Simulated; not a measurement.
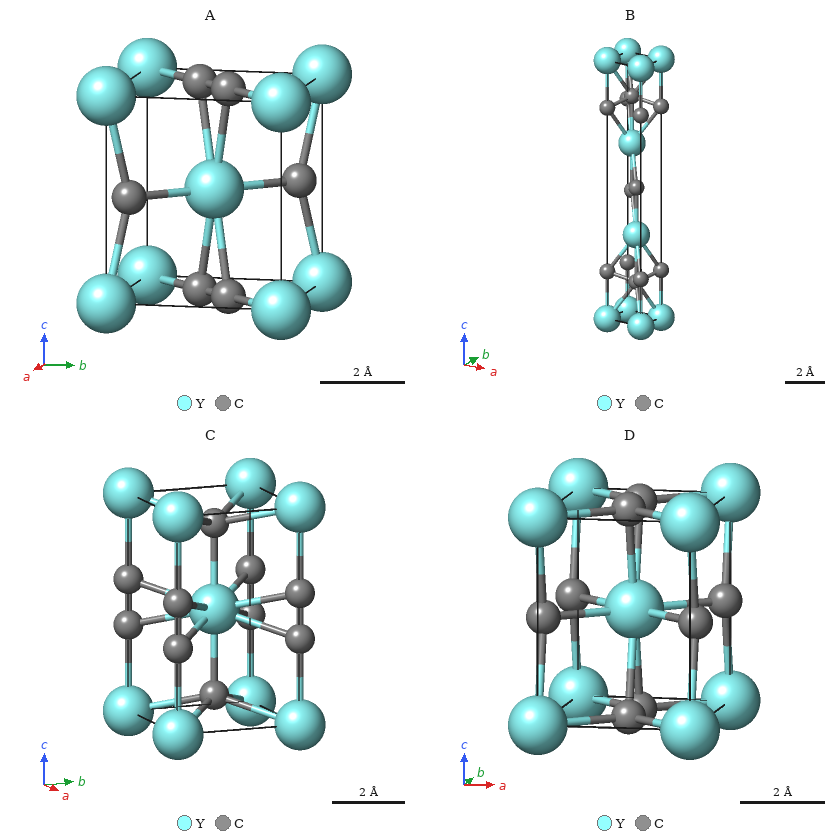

Four structures of YC₂, each relaxed to rest (conventional cells in solid outline, small ones repeated, each panel with its own scale). Method: DFT PBE, scalar-relativistic, plane waves, PAW, without spin polarisation.

> What are the structures shown?

A: 6 atoms a cell on a primitive tetragonal lattice, P4_2/mnm; B: 9 atoms a cell on a rhombohedral (trigonal R) lattice, R-3m; C: 6 atoms a cell on a body-centred tetragonal lattice, I4/mmm; D: 6 atoms a cell on a body-centred orthorhombic lattice, Immm.

> Which of these is lowest in energy, and how far above it do the others lie?

C, then D (+81 meV/atom), A (+126 meV/atom) and B (+903 meV/atom), energies at zero smearing.

> Collect the results in a table.

| panel | structure | E − E(lowest) (meV/atom) | volume (Å³/atom) | gap (eV) |
| --- | --- | --- | --- | --- |
| C | I4/mmm | 0 | 14.0 | metal |
| D | Immm | 81 | 14.6 | metal |
| A | P4_2/mnm | 126 | 15.4 | metal |
| B | R-3m | 903 | 10.6 | metal |

Some of these may be structure types tried for this composition rather than known phases, and the most stable form need not be among them. Gaps are taken on the k-mesh, the band path or extra points of each run.

Wall time of the runs: PBE single point (3 atoms), 5.1 s on one thread of Intel Xeon Platinum 8375C (Ice Lake); PBE cell relaxation (3 runs, 3 to 6 atoms), 47 to 98 s each on one thread of Arm Neoverse V2. Each time covers all that its run computed. The hosts were shared, and the program was a development build.
